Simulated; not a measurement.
System: Ge, space group Fd-3m (No. 227).

Starting cell:
```xyz
2
Lattice="0.0000 2.8289 2.8289 2.8289 0.0000 2.8289 2.8289 2.8289 0.0000" Properties=species:S:1:pos:R:3 pbc="T T T"
Ge    4.2434    4.2434    4.2434
Ge    2.8289    2.8289    2.8289
```

Computed with an electronic-structure code: plane-wave DFT, no spin polarisation; elastic constants in Voigt order on the axes of the given cell. Level: r2SCAN.

k mesh 7×7×7; occupations Fermi–Dirac; smearing width 0.05 eV; potentials built-in PAW; wave cutoff 500 eV; density cutoff 2000 eV; program settings xc grid level 4, xc grid task forces.

What does the calculation give for the Young's modulus as a function of direction in the xy, xz and yz planes?

Over all directions E runs from 106 to 156 GPa, a ratio of 1.47. E is 106 GPa along x, y and z alike, and 156 GPa along the body diagonal x + y + z. The Hill averages are K = 74 GPa and G = 56 GPa; K/G = 1.33.

Stiffness matrix C (GPa), Voigt order:
```json
{"": "xx", "xx": "130.4", "yy": "46.4", "zz": "46.4", "yz": "0.0", "xz": "0.0", "xy": "0.0"}
{"": "yy", "xx": "46.4", "yy": "130.4", "zz": "46.4", "yz": "0.0", "xz": "0.0", "xy": "0.0"}
{"": "zz", "xx": "46.4", "yy": "46.4", "zz": "130.4", "yz": "0.0", "xz": "0.0", "xy": "0.0"}
{"": "yz", "xx": "0.0", "yy": "0.0", "zz": "0.0", "yz": "67.9", "xz": "0.0", "xy": "0.0"}
{"": "xz", "xx": "0.0", "yy": "0.0", "zz": "0.0", "yz": "0.0", "xz": "67.9", "xy": "0.0"}
{"": "xy", "xx": "0.0", "yy": "0.0", "zz": "0.0", "yz": "0.0", "xz": "0.0", "xy": "67.9"}
```

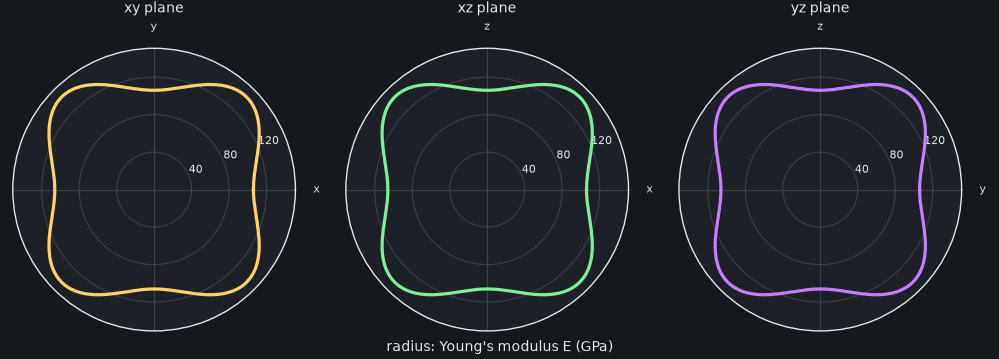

Timing: the r2SCAN elastic-constant run behind this (2 atoms in its input) took 17 s of wall time on 2 threads of AMD EPYC 7B13 (Zen 3), with a peak memory of 0.56 GiB. The command was `dft run input.yaml --threads 2 --pin off --max-ram 5120MiB --backend cpu --events-out ev --progress --plain --runs-dir out`. The host was shared with other jobs. The program was a development build.
